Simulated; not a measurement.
## MnO2: single-point calculation (part 1 of 3)

- system: MnO2 (6 atoms in the cell)
- method: DFT PBE+U, spin-orbit coupling, plane waves, PAW, Ueff = 1 eV on Mn atom 1 d; Ueff = 1 eV on Mn atom 2 d

The structure derives from an entry of the Crystallography Open Database. It belongs to a series of runs on one base structure; here: natural orbitals of the symmetric run, filled by rank. Figures and captions count atoms from 1; the log counts them from 0 in places.

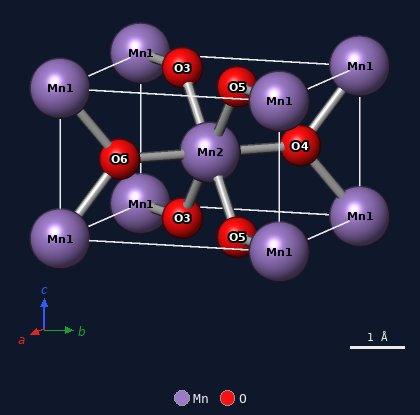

Figure 1. The input geometry (ball-and-stick view of the cell of the calculation, seen slightly off an axis; atoms are numbered from 1 in the order of the input). An atom can appear more than once, as a periodic image.

Summary

- outcome: converged
- space group (tolerance 0.01 Å): P4₂/mnm (136)
- electrons treated: 54
- free energy: −10066.3058 eV
- Fermi energy: 10.770 eV
- gap on the k-point mesh: 0.03 eV
- net moment of the cell: 6.00 μB
- integrated absolute moment: 6.23 μB
- pressure: 6.29 GPa
- largest force (length of the vector): 0.475 eV/Å
- hardware: 8 threads of Arm Neoverse V2, 24 GiB of memory available, shared host
- wall time: 14 s (CPU time 1.8 min)
- peak memory: 0.99 GiB

Remarks

The program warns: the SCF threshold is looser than advised for the printed stress. The cell is under a pressure of 6.3 GPa at this level, so it is not at its volume of zero pressure.

Input
```yaml
crystal:
  lattice:
    - [4.39599877, 0.0, 0.0]
    - [0.0, 4.39599877, 0.0]
    - [0.0, 0.0, 2.87099919]
  atoms:
    - { symbol: Mn, position: [0.0, 0.0, 0.0], spin: 3.0, spin_axis: [0.707107, 0.707107, 0.0] }
    - { symbol: Mn, position: [0.5, 0.5, 0.5], spin: 3.0, spin_axis: [0.707107, 0.707107, 0.0] }
    - { symbol: O, position: [0.302, 0.302, 0.0] }
    - { symbol: O, position: [0.198, 0.802, 0.5] }
    - { symbol: O, position: [0.698, 0.698, 0.0] }
    - { symbol: O, position: [0.802, 0.198, 0.5] }
basis:
  ecutwfc: 420
  ecutrho_ratio: 4
kpoints:
  mp_grid: { grid: [4, 4, 7] }
hamiltonian:
  xc: pbe
  hubbard:
    sites:
      - { site: 0, l: d, u_eff: 1.0, starting_ns: [{ occupation_matrix: s0 }] }
      - { site: 1, l: d, u_eff: 1.0, starting_ns: [{ occupation_matrix: s1 }] }
    occupation_matrices:
      s0:
        spinor_matrix:
          - [[0.37034, 0.0], [0.0, -0.00412], [0.0, 0.00412], [0.0, 0.0], [0.2089, 0.0], [0.24773, -0.24773], [-0.00291, -0.00291], [0.00291, 0.00291], [0.0, 0.0], [0.14772, -0.14772]]
          - [[0.0, 0.00412], [0.25755, 0.0], [0.23745, 0.0], [0.0, 0.0], [0.0, 0.00245], [0.00291, 0.00291], [0.16797, -0.16797], [0.1679, -0.1679], [0.0, 0.0], [0.00174, 0.00174]]
          - [[0.0, -0.00412], [0.23745, 0.0], [0.25755, 0.0], [0.0, 0.0], [0.0, -0.00245], [-0.00291, -0.00291], [0.1679, -0.1679], [0.16797, -0.16797], [0.0, 0.0], [-0.00174, -0.00174]]
          - [[0.0, 0.0], [0.0, 0.0], [0.0, 0.0], [0.495, 0.0], [0.0, 0.0], [0.0, 0.0], [0.0, 0.0], [0.0, 0.0], [0.33588, -0.33588], [0.0, 0.0]]
          - [[0.2089, 0.0], [0.0, -0.00245], [0.0, 0.00245], [0.0, 0.0], [0.14457, 0.0], [0.14772, -0.14772], [-0.00174, -0.00174], [0.00174, 0.00174], [0.0, 0.0], [0.08808, -0.08808]]
          - [[0.24773, 0.24773], [0.00291, -0.00291], [-0.00291, 0.00291], [0.0, 0.0], [0.14772, 0.14772], [0.37034, 0.0], [0.0, -0.00412], [0.0, 0.00412], [0.0, 0.0], [0.2089, 0.0]]
          - [[-0.00291, 0.00291], [0.16797, 0.16797], [0.1679, 0.1679], [0.0, 0.0], [-0.00174, 0.00174], [0.0, 0.00412], [0.25755, 0.0], [0.23745, 0.0], [0.0, 0.0], [0.0, 0.00245]]
          - [[0.00291, -0.00291], [0.1679, 0.1679], [0.16797, 0.16797], [0.0, 0.0], [0.00174, -0.00174], [0.0, -0.00412], [0.23745, 0.0], [0.25755, 0.0], [0.0, 0.0], [0.0, -0.00245]]
          - [[0.0, 0.0], [0.0, 0.0], [0.0, 0.0], [0.33588, 0.33588], [0.0, 0.0], [0.0, 0.0], [0.0, 0.0], [0.0, 0.0], [0.495, 0.0], [0.0, 0.0]]
          - [[0.14772, 0.14772], [0.00174, -0.00174], [-0.00174, 0.00174], [0.0, 0.0], [0.08808, 0.08808], [0.2089, 0.0], [0.0, -0.00245], [0.0, 0.00245], [0.0, 0.0], [0.14457, 0.0]]
      s1:
        spinor_matrix:
          - [[0.3705, 0.0], [0.0, -0.00219], [0.0, 0.00219], [0.0, 0.0], [-0.20887, 0.0], [0.24784, -0.24784], [-0.00155, -0.00155], [0.00155, 0.00155], [0.0, 0.0], [-0.14769, 0.14769]]
          - [[0.0, 0.00219], [0.25748, 0.0], [-0.23745, 0.0], [0.0, -0.00269], [0.0, 0.00367], [0.00155, 0.00155], [0.16792, -0.16792], [-0.1679, 0.1679], [-0.0019, -0.0019], [0.0026, 0.0026]]
          - [[0.0, -0.00219], [-0.23745, 0.0], [0.25748, 0.0], [0.0, -0.00269], [0.0, -0.00367], [-0.00155, -0.00155], [-0.1679, 0.1679], [0.16792, -0.16792], [-0.0019, -0.0019], [-0.0026, -0.0026]]
          - [[0.0, 0.0], [0.0, 0.00269], [0.0, 0.00269], [0.49497, 0.0], [0.0, 0.0], [0.0, 0.0], [0.0019, 0.0019], [0.0019, 0.0019], [0.33585, -0.33585], [0.0, 0.0]]
          - [[-0.20887, 0.0], [0.0, -0.00367], [0.0, 0.00367], [0.0, 0.0], [0.14457, 0.0], [-0.14769, 0.14769], [-0.0026, -0.0026], [0.0026, 0.0026], [0.0, 0.0], [0.08809, -0.08809]]
          - [[0.24784, 0.24784], [0.00155, -0.00155], [-0.00155, 0.00155], [0.0, 0.0], [-0.14769, -0.14769], [0.3705, 0.0], [0.0, -0.00219], [0.0, 0.00219], [0.0, 0.0], [-0.20887, 0.0]]
          - [[-0.00155, 0.00155], [0.16792, 0.16792], [-0.1679, -0.1679], [0.0019, -0.0019], [-0.0026, 0.0026], [0.0, 0.00219], [0.25748, 0.0], [-0.23745, 0.0], [0.0, -0.00269], [0.0, 0.00367]]
          - [[0.00155, -0.00155], [-0.1679, -0.1679], [0.16792, 0.16792], [0.0019, -0.0019], [0.0026, -0.0026], [0.0, -0.00219], [-0.23745, 0.0], [0.25748, 0.0], [0.0, -0.00269], [0.0, -0.00367]]
          - [[0.0, 0.0], [-0.0019, 0.0019], [-0.0019, 0.0019], [0.33585, 0.33585], [0.0, 0.0], [0.0, 0.0], [0.0, 0.00269], [0.0, 0.00269], [0.49497, 0.0], [0.0, 0.0]]
          - [[-0.14769, -0.14769], [0.0026, -0.0026], [-0.0026, 0.0026], [0.0, 0.0], [0.08809, 0.08809], [-0.20887, 0.0], [0.0, -0.00367], [0.0, 0.00367], [0.0, 0.0], [0.14457, 0.0]]
    ns_hold: { iters: 10 }
scf:
  occupations: { method: gaussian, width: 0.05 }
  lower_state_search: "off"
  max_iter: 150
output:
  forces: true
  stress: true
  eigenvalues: true
  populations: true
  hubbard: { sites: [{ site: 0, l: d }, { site: 1, l: d }] }
  write_density: true
  write_potential: true
  elf: true
  volumetric_format: npy
magnetization:
  noncollinear: true
  spin_orbit: true
```

Launch command:
```bash
dft run input.yaml --threads 8 --pin off --max-ram 12288MiB --backend cpu --events-out ev --progress --plain --runs-dir out
```

Output
```
Warning: output.stress: scf.convergence.dr2_threshold = 1e-7 eV (the SCF's general default) is looser than the 6e-10 eV advised for a printed stress (1e-10 eV for each atom of the cell: 6). What an SCF threshold leaves in a stress goes as its square root, and in the free energy as the threshold itself, and one threshold admits the most on a small cell: of the crystals measured, under no hybrid functional and no lock of the moments, on runs that ended without the residual-converged pass, on stresses that held no estimate of that error, the worst erred by over 100 MPa in a component at 1e-7 eV an atom and by under 5 at 1e-10. Set scf.convergence.dr2_threshold to 6e-10 eV or tighter. The threshold is an SCF's pass mark: one that does not reach it within its budget of iterations ends unconverged, or closes short of it on a stop that the run arms, and scf.convergence.dr2_threshold's page says what that costs each kind of run
Mn: projections on atomic orbitals take those of the free atom [Ne] 3s2 3p6 3d5 4s2, of charge +0.00 (hamiltonian.pseudopotentials.projection_atoms); the dataset's partial waves leave at most 9.1e-10 of an orbital's norm unspanned inside its sphere
O: projections on atomic orbitals take those of the free atom [He] 2s2 2p4, of charge +0.00 (hamiltonian.pseudopotentials.projection_atoms); the dataset's partial waves leave at most 1.5e-11 of an orbital's norm unspanned inside its sphere
Engine: dft, aarch64-unknown-linux-gnu
Pseudopotentials: kind: paw_fr
Pseudopotential: Mn, paw_fr, valence charge 15, recommended cutoff 420 eV (normal), Mn.paw#standard-fr
Pseudopotential: O, paw_fr, valence charge 6, recommended cutoff 420 eV (normal), O.paw#standard-fr
Functional definition: PBE
  parameter kappa = 0.804
  parameter beta = 0.06672455060314922
  exchange = pbe_x(kappa = kappa, mu = beta*pi^2/3)
  correlation = pbe_c(beta = beta)
Crystal: 6 atoms, lattice volume = 55.482 Å³
Basis set: ecut = 420 eV, 1073 PW (Γ), exchange–correlation on 60×60×40 points (8 copies of the dense FFT grid, shifted against one another)
Bands: 66, of which v1, the nominal top of the filled ones, is band 54 counted from 1 (53 counted from 0)
Symmetry: 4 space group operations + 4 with time reversal
Magnetic group: BNS 65.486 (UNI 584), of the structure as read, at distance tolerance 3.8e-5 Å
k-points: 28 of 112 (time reversal used)
Projection manifold: j_resolved (fully-relativistic pseudo-atomic orbitals)
Non-local potential: Mn, projectors of the file, l = 0: 3, l = 1: 4, l = 2: 6, l = 3: 2
Non-local potential: O, projectors of the file, l = 0: 2, l = 1: 4, l = 2: 2
PAW form: soft (Blöchl's): semilocal exchange-correlation on the pseudo side does not see the compensation charge
PAW one-centre angular grid: Mn, 590 points (default); XC on 64 Gauss nodes
PAW one-centre angular grid: O, 110 points (default); XC on 64 Gauss nodes
Initial density: superposition of atomic densities (chi_scale 0.1, normalization cell, long waves kept (reshape's long-wave potential 0.00 eV rms))
Starting moments: Σ|m| = 6 μB on 2 of 6 sites
Initial wavefunctions: pseudopotential atomic-orbital guess
Functional: x = pbe(κ = 0.804, μ = 0.2195149727645171), c = pbe(β = 0.06672455060314922)
```
